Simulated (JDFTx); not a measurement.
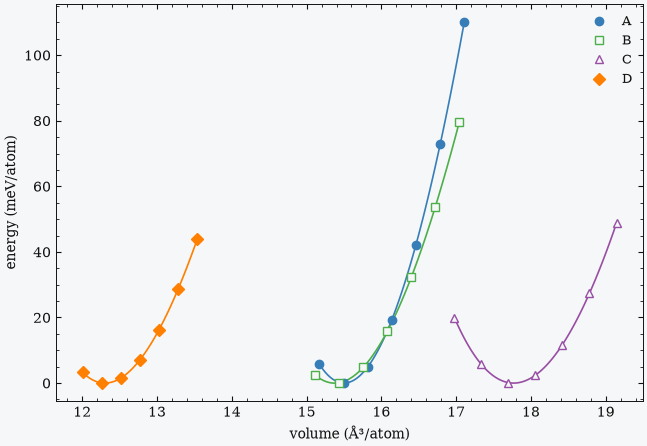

The plot gives the computed energy against volume, with one curve for each compound, for HfPd, NbRu, TiPd and ZnCu (all in space group Pm-3m (No. 221)). The labels are replaced by letters.

Calculation (JDFTx 1.7.0 (patched build)): plane-wave DFT, no spin polarisation; energies at scaled volumes of the given cell, shape and fractions fixed, counted from the fit's minimum, third-order Birch-Murnaghan fit. Level: PBEsol.

```
       setting                                value
   occupations                          Fermi–Dirac
smearing width                              0.05 eV
    potentials  PseudoDojo SR PBEsol 0.4.1 standard
```

### Which letter stands for which compound?

A: NbRu; B: TiPd; C: HfPd; D: ZnCu.
